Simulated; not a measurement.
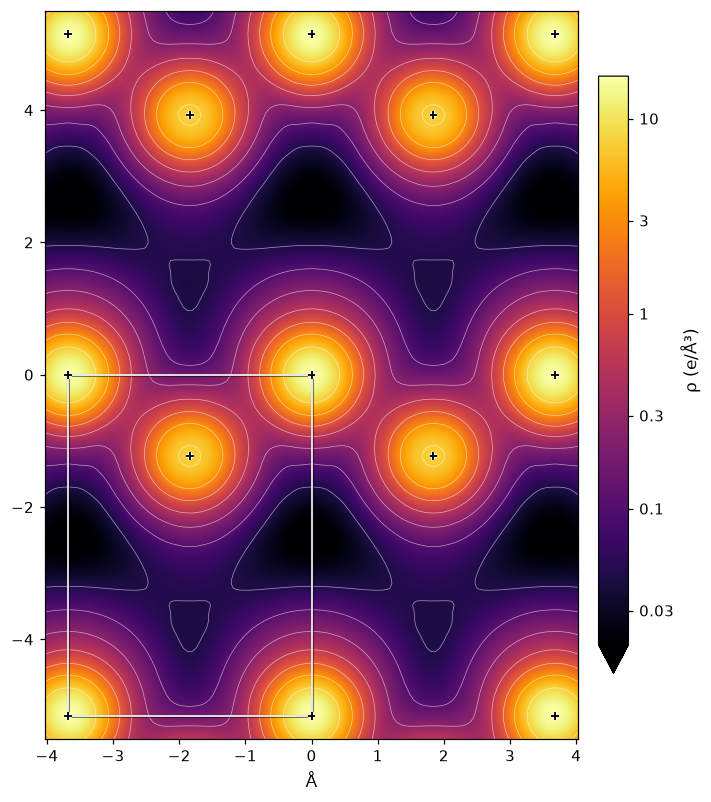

The valence pseudo-density on a plane through atoms (crosses mark nuclei in the plane).

All numbers below come from DFT PBE, scalar-relativistic, plane waves, PAW.

Candidates:
A. Ga2O3, a = 12.45 Å, b = 3.08 Å, c = 5.88 Å, α = 90.00°, β = 103.70°, γ = 90.00°. Space group C2/m; a cell that goes back to a database of computed crystals (as listed there, or changed since), not necessarily the ambient phase.
B. SnO, a = 3.68 Å, b = 3.68 Å, c = 5.15 Å, α = 90.00°, β = 90.00°, γ = 90.00°. Space group P4/nmm; computed pressure about 5 GPa in this cell.
C. ZnS, a = 9.43 Å, b = 9.43 Å, c = 9.43 Å, α = 109.47°, β = 109.47°, γ = 109.47°. Space group F-43m; a cell that goes back to a database of computed crystals (as listed there, or changed since), not necessarily the ambient phase.

Question: Which system is this?

Answer: Candidate B: SnO on the (010) plane of the conventional cell, which holds Sn and O. Sn–O (2.21 Å): ρ at the midpoint is about 0.48 e/Å³.

Wall time of the runs: PBE single point (2 runs, 4 to 32 atoms), 14 to 16 s each on 1 to 4 threads; PBE cell relaxation (10 atoms), 35 s on 8 threads. They ran on Arm Neoverse V1 or Intel Xeon 6975P-C (Granite Rapids). This isn't a like-for-like benchmark. The hosts were shared with other jobs. The program was a development build.
